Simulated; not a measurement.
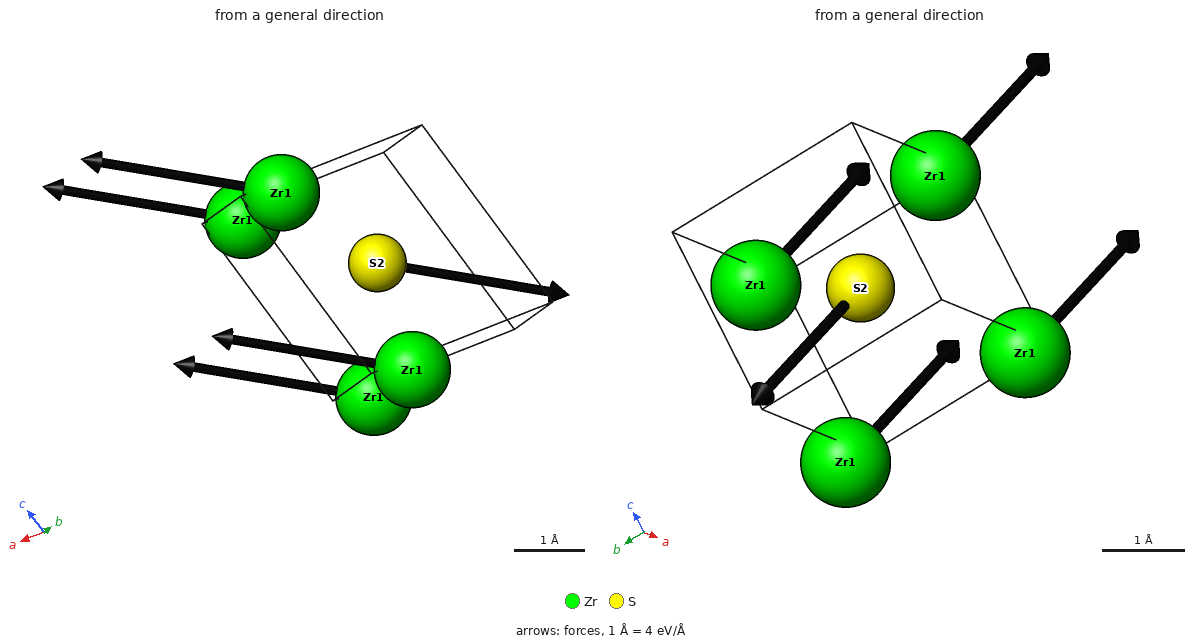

This spheres-only model is shown from two general directions. Atoms at the boundary of the simulation cell (the box) are drawn once for each face, edge or corner they touch. The arrows are the computed forces on the atoms.

System: ZrS. All computed values are from DFT r2SCAN, scalar-relativistic, plane waves, PAW. Settings: plane waves up to 500 eV, the zone sampled with 20×20×20 points, Gaussian smearing of 0.15 eV, no spin polarisation.

### Is this an equilibrium geometry?

No. The atoms still feel forces of up to about 9.9 eV/Å, far above a usual threshold of 0.01 to 0.03 eV/Å.

### Which atom is pushed hardest?

Zr1 and S2, about 9.9 eV/Å.

The structure comes from a structure as deposited in the Crystallography Open Database. The cell was then strained or its atoms displaced on purpose. It was run through an electronic-structure code as a DFT input.

Cost: the r2SCAN single point behind this (2 atoms in its input) took 43 s (wall time) on 2 threads of Intel Xeon 6975P-C (Granite Rapids), with a peak memory of 1.8 GiB. The host was shared with other jobs. The program was a development build.
